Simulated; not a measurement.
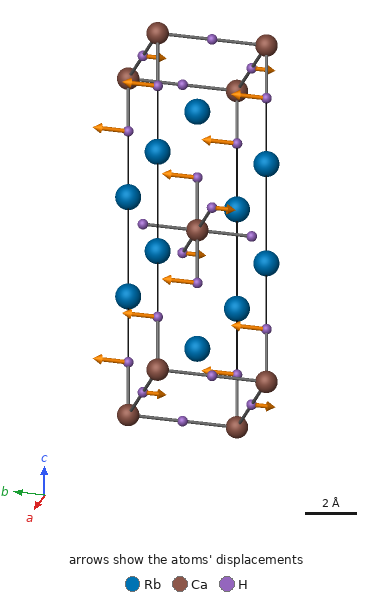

One vibrational mode of solid Rb2CaH4 at the zone centre. The orange arrows are the displacements of the atoms (eigenvector over the root of the mass), of arbitrary overall length and sign. The picture is a ball-and-stick view of the conventional cell (2 times the calculation's cell), seen from a free direction. Lengths and directions refer to the drawn axes. Only the shorter bonds are drawn.

All numbers below come from an electronic-structure code, DFT PBEsol, scalar-relativistic, plane waves, PAW. (plane-wave cutoff 420 eV; k-point mesh 8 × 8 × 8; occupations gaussian; smearing width 0.05 eV; no spin polarisation)

Frequencies are those without the non-analytic (LO–TO) term.

What mode is this, and where does it lie in the spectrum?

Answer. This is the E_u mode (doubly degenerate; one member of the set is drawn) at 351 cm⁻¹, optical level 5 of 12, counted from below, infrared-active by symmetry. The Rb atoms stay at rest; the Ca atoms hardly move; all motion is along b; the kinetic energy is shared as H 99 %, Ca 1 %.

Cost: the PBEsol phonon run behind this took 96 s on 2 threads of Arm Neoverse V2, with a peak memory of 0.78 GiB. Launch command: `dft run input.yaml --threads 2 --pin off --max-ram 5120MiB --backend cpu --events-out ev --progress --plain --runs-dir out`. The host was shared, and the program was a development build.
